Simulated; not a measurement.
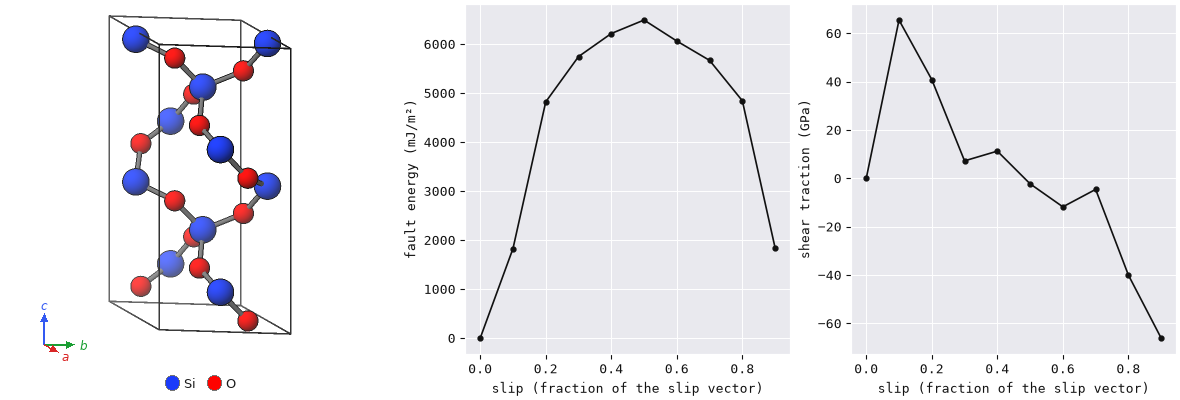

Plotted: fault energy and shear traction against slip for SiO₂, space group P3_221 (No. 154). The cell is drawn beside the plot.

Structure:
```yaml
crystal:
  lattice:
    - [-4.91528, 0.00000, 0.00000]
    - [-2.45764, -4.25676, 0.00000]
    - [0.00000, 0.00000, 10.84417]
  atoms:
    - { symbol: Si, position: [0.53388, 0.00000, 0.97173] }
    - { symbol: Si, position: [0.53388, 0.00000, 0.47173] }
    - { symbol: Si, position: [0.46612, 0.53388, 0.80507] }
    - { symbol: Si, position: [0.46612, 0.53388, 0.30507] }
    - { symbol: Si, position: [0.00000, 0.46612, 0.13840] }
    - { symbol: Si, position: [0.00000, 0.46612, 0.63840] }
    - { symbol: O, position: [0.13616, 0.58985, 0.74851] }
    - { symbol: O, position: [0.13616, 0.58985, 0.24851] }
    - { symbol: O, position: [0.27398, 0.13616, 0.08185] }
    - { symbol: O, position: [0.27398, 0.13616, 0.58185] }
    - { symbol: O, position: [0.58985, 0.27398, 0.91518] }
    - { symbol: O, position: [0.58985, 0.27398, 0.41518] }
    - { symbol: O, position: [0.86384, 0.72602, 0.02829] }
    - { symbol: O, position: [0.86384, 0.72602, 0.52829] }
    - { symbol: O, position: [0.72602, 0.41015, 0.69495] }
    - { symbol: O, position: [0.72602, 0.41015, 0.19495] }
    - { symbol: O, position: [0.41015, 0.86384, 0.86162] }
    - { symbol: O, position: [0.41015, 0.86384, 0.36162] }
```

Method: rigid slide of a crystal across a plane by tilting cell vector c, one fault a cell, unrelaxed, by plane-wave density functional theory with PAW datasets, free energies less that of the undisturbed cell; scalar-relativistic. Level: PBE with D3(BJ), no spin polarisation.

wave cutoff 420 eV; k mesh 5×5×2; occupations Gaussian; smearing width 0.05 eV; k shift (0, 0, 0) (mesh steps); start relaxed; height of the cut 0 (fraction of cell vector c); slip vector (1, 0) (multiples of cell vectors a and b).

How high is the barrier to slip, and is there a metastable fault?

Answer. The highest fault energy among the points, a lower bound to the barrier to rigid slip along this vector, is 6490 mJ/m² at slip 0.5; no local minimum, hence no metastable fault, shows among the points.

Read off the course of the shear traction.

Answer. It goes from 0 GPa at slip 0.0 to −66 GPa at 0.9, not monotonically, with a high of 65 GPa at 0.1.

Note: odd k mesh can miss points on the zone edge.

Time and hardware: 10 of the runs behind this (PBE+D3(BJ) single point; inputs of 18 atoms) took 7.4 to 22 s of wall time each (median 15 s), on 2 threads of Intel Xeon at 2.7 GHz. Launch command: `dft run input.yaml --threads 2 --pin off --max-ram 5120MiB --backend cpu --events-out ev --progress --plain --runs-dir out`. The hosts were shared, and the program was a development build.
